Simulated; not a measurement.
## Electronic structure of OsO$_{2}$ in real space

```
CELL_PARAMETERS angstrom
4.50882 0.00000 0.00000
0.00000 4.50882 0.00000
0.00000 0.00000 3.20556
ATOMIC_POSITIONS crystal
Os 0.00000 0.00000 0.00000
Os 0.50000 0.50000 0.50000
O 0.30819 0.30819 0.00000
O 0.19181 0.80819 0.50000
O 0.80819 0.19181 0.50000
O 0.69181 0.69181 0.00000
```

Space group P4₂/mnm; a cell that goes back to a database of computed crystals (as listed there, or changed since), not necessarily the ambient phase; computed without spin polarisation.

Computed with DFT PBE, scalar-relativistic, plane waves, PAW.

Core electrons are frozen (PAW), and the valence fields are smoothed inside the atomic spheres.

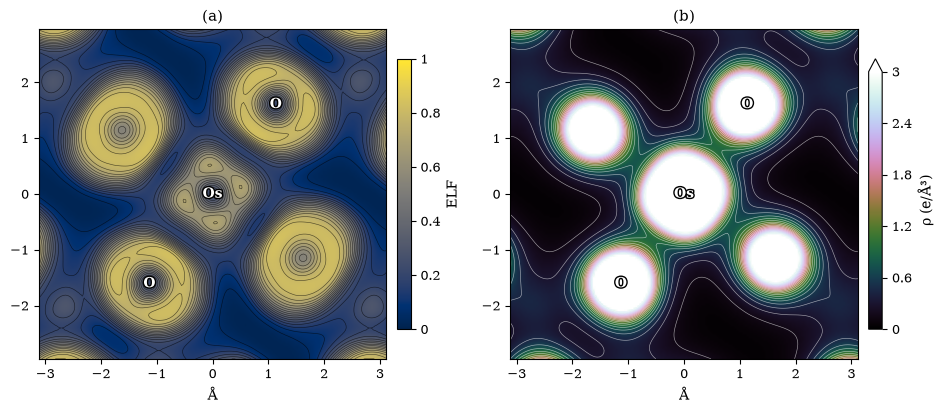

Figure 1. (a) electron localisation function; (b) valence charge density (pseudo) on the (111) plane of the conventional cell.

Q: Interpret the plot.

A:
- The section cuts through Os and O sites.
- Atoms just off the plane (O, 0.3 Å away) can leave unmarked features too.
- Os–O (1.97 Å): ρ at the midpoint is about 0.94 e/Å³; the ELF peaks at about 0.85 in the valence shell of O, 0.6 Å from its nucleus, and is about 0.20 at the midpoint (no localised pair shows between them).
- Between the atoms the lowest density in this plane is 0.04 e/Å³.
- The features right at Os lie inside the PAW spheres, where the map follows smoothed inner orbitals and isn't to be read closely.

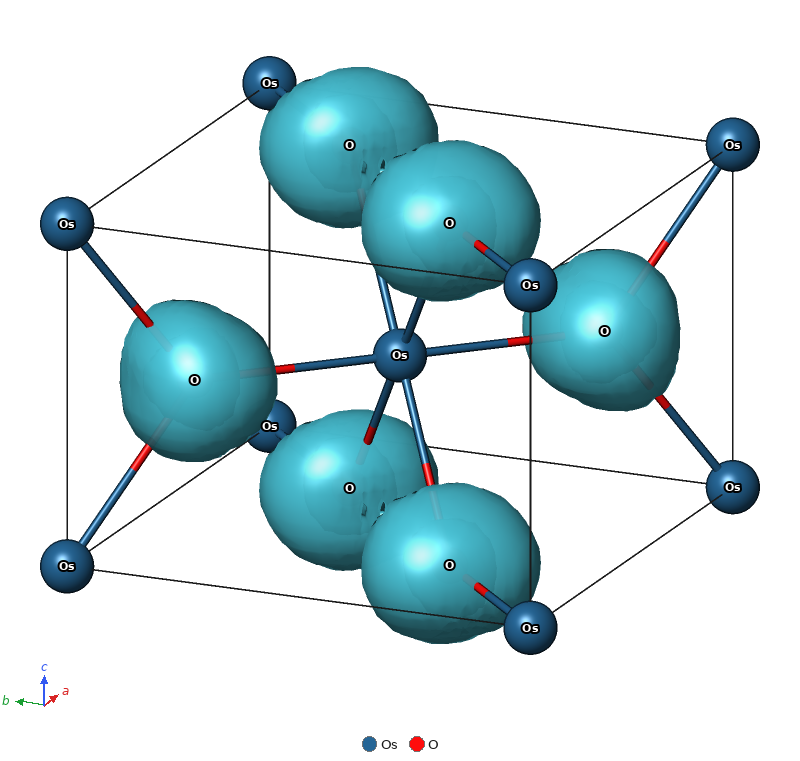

Figure 2. Isosurface of the ELF at 0.75 (cyan), seen at an oblique angle. Core shells and regions of very low density are left out. Sticks mark near contacts.

Q: Identify the bonds, lone pairs and shells in this picture.

A: The ELF exceeds this value in four regions wrapped around O (the valence shell of each), counted in one cell of 6 atoms. Any copies at cell faces, edges or corners count once. Along the contacts the grid gives the following. Os–O (2.02 Å): the ELF peaks at about 0.85 in the valence shell of O, 0.6 Å from its nucleus, and is about 0.15 at the midpoint: no localised pair shows between them.

Q: Metal or insulator at this level of theory?

A: It has no gap at the Fermi level in this calculation; for some compounds with open d or f shells that is a failure of the functional, or of the magnetic order tried, and not a property.

A run of the PBE cell relaxation behind this (6 atoms in its input) took 65 s of wall time on one thread of Arm Neoverse V2, with a peak memory of 0.45 GiB. Command: `dft run input.yaml --threads 1 --pin off --max-ram 2560MiB --backend cpu --events-out ev --progress --plain --runs-dir out`. The host was shared, and the program was a development build.
